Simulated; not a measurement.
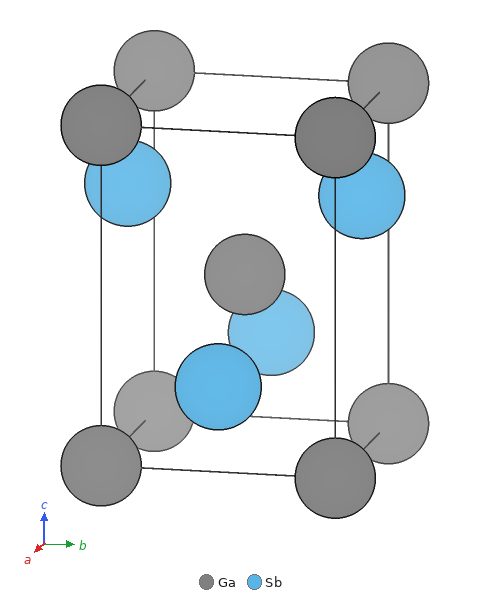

Spheres-only representation of a periodic structure, projected slightly off an axis. Lines trace the edges of the conventional unit cell.

Edges and angles: a = 4.206 Å, b = 4.206 Å, c = 6.132 Å, α = 90.00°, β = 90.00°, γ = 90.00°.

**Work out the formula from the picture.**

GaSb. The cell holds 2 Ga, 2 Sb, counting shared atoms by their share.

**Lattice type?**

Body-centred tetragonal.

**What is the Hermann-Mauguin symbol of the space group?**

I-4m2 (No. 119), with Ga on 2a and Sb on 2c.

The model was built from a structure as deposited in the Crystallography Open Database. The cell was then strained or its atoms displaced on purpose. It was run through an electronic-structure code as a DFT input.

Run time: the r2SCAN single point behind this (2 atoms in its input) needed 11 s on one thread of Intel Xeon 6975P-C (Granite Rapids), with a peak memory of 0.61 GiB. The host was shared with other jobs. The program was a development build.
